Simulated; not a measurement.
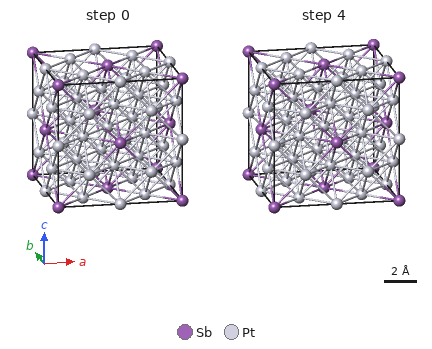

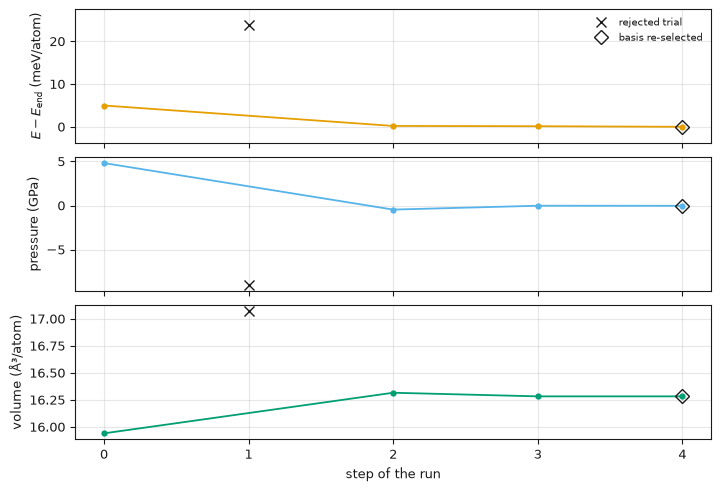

First and last geometry of a relaxation of solid SbPt7 (built on the database_225 type) (coarse preliminary run), with the history of the run. Style: ball-and-stick. Shown: the conventional cell (4 times the calculation's cell), slightly off an axis. Lengths and directions refer to the drawn axes.

Case: structure listed in a database for this formula (Fm-3m, No. 225).

These are results of DFT PBE, scalar-relativistic, plane waves, PAW, not measurements.

Input
```yaml
crystal:
  lattice:
    - [0.0, 3.9950009045, 3.9950009045]
    - [3.9950009045, 0.0, 3.9950009045]
    - [3.9950009045, 3.9950009045, 0.0]
  atoms:
    - { symbol: Sb, position: [0.0, 0.0, 0.0] }
    - { symbol: Pt, position: [0.5, 0.5, 0.5] }
    - { symbol: Pt, position: [0.0, 0.5, 0.0] }
    - { symbol: Pt, position: [0.5, 0.0, 0.0] }
    - { symbol: Pt, position: [0.0, 0.5, 0.5] }
    - { symbol: Pt, position: [0.5, 0.0, 0.5] }
    - { symbol: Pt, position: [0.0, 0.0, 0.5] }
    - { symbol: Pt, position: [0.5, 0.5, 0.0] }
basis:
  ecutwfc: 420
kpoints:
  mp_grid: { grid: [4, 4, 4] }
hamiltonian:
  xc: pbe
scf:
  occupations: { method: gaussian, width: 0.1 }
  lower_state_search: "off"
output:
  forces: true
  stress: true
  eigenvalues: true
relax:
  adjacent_minimum: "off"
  f_tol: 0.04
  max_steps: 70
  cell: { stress_tol: 0.4 }
```

Command:
```bash
dft run input.yaml --threads 1 --pin off --max-ram 2560MiB --backend cpu --events-out ev --progress --plain --runs-dir out
```

**What do the curves and the structures tell?**

It converged. Over 2 accepted moves (4 points after the start) the energy falls by 5.0 meV per atom. All forces vanish by symmetry, so only the cell relaxes. Pressure: 4.82 GPa at the start and −0.03 GPa at the end. The line search rejected the trial step at point 1 of the run. At 1 point the geometry stayed and the basis and grid were re-selected for the new cell (energy shift of 0.1 meV per atom at most each time). The atoms keep their places relative to the cell (all moves are under 0.005 Å). The drawn cell changes as follows: a = b = c 7.990 → 8.047 Å (+0.7 %); the volume changes by +2.1 %. Some distances before and after: Sb1–Pt3 2.825 → 2.845 Å, Pt2–Pt3 2.825 → 2.845 Å. The space group stays Fm-3m (No. 225). Cost: 33 s on 1 thread of Arm Neoverse V1, with other jobs on the host, peak memory 0.43 GiB.
